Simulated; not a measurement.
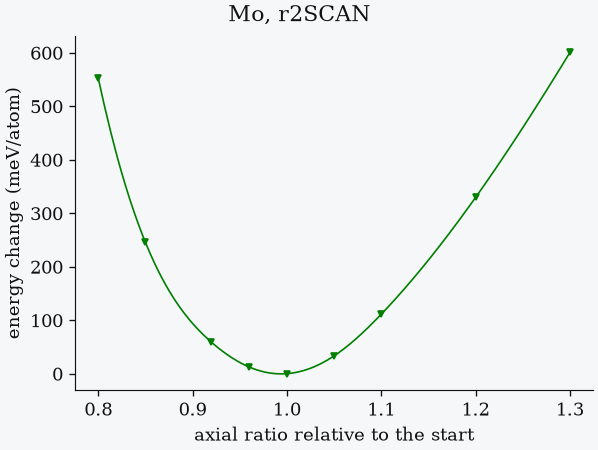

The figure shows the energy change against relative axial ratio for Mo, space group P6/mmm (No. 191).

Starting cell:
```
CELL_PARAMETERS angstrom
2.74882 0.00000 0.00000
-1.37441 2.38055 0.00000
0.00000 0.00000 2.53390
ATOMIC_POSITIONS crystal
Mo 0.00000 0.00000 0.50000
```

How it was computed, with an electronic-structure code: deformation of a crystal at fixed volume, lengths along the axis scaled against those across it, fractional coordinates fixed, by plane-wave density functional theory with PAW datasets, free energies less that of the undisturbed cell, pressure positive in compression; scalar-relativistic. Level: r2SCAN, no spin polarisation.

- wave cutoff: 500 eV
- k mesh: 30×30×26
- occupations: Gaussian
- smearing width: 0.15 eV
- k shift: (0, 0, 0) (mesh steps)
- start: relaxed
- path: axial
- axis direction: (0, 0, 1) (Cartesian unit vector)

From this curve and the settings, what does the calculation give for the pressure at the same points?

The pressure goes from 18.1 GPa at relative axial ratio 0.80 to 18.1 GPa at 1.30, not monotonically, with a low of 0.0 GPa at 1.00.

```csv
axial ratio relative to the start,pressure (GPa)
0.80,18.1
0.85,8.0
0.92,1.6
0.96,0.2
1.00,0.0
1.05,1.1
1.10,3.4
1.20,9.1
1.30,18.1
```

Caveats: the atomic fractions, and in a volume scan the shape, are frozen while scaling, which makes layered, chain and framework solids too stiff.

Time and hardware: 9 of the runs behind this (r2SCAN single point) needed 12 to 17 s of wall time each (median 13 s), on one thread of Intel Xeon 6975P-C (Granite Rapids). Launch command: `dft run input.yaml --threads 1 --pin off --max-ram 2560MiB --backend cpu --events-out ev --progress --plain --runs-dir out`. The hosts were shared with other jobs. The program was a development build.
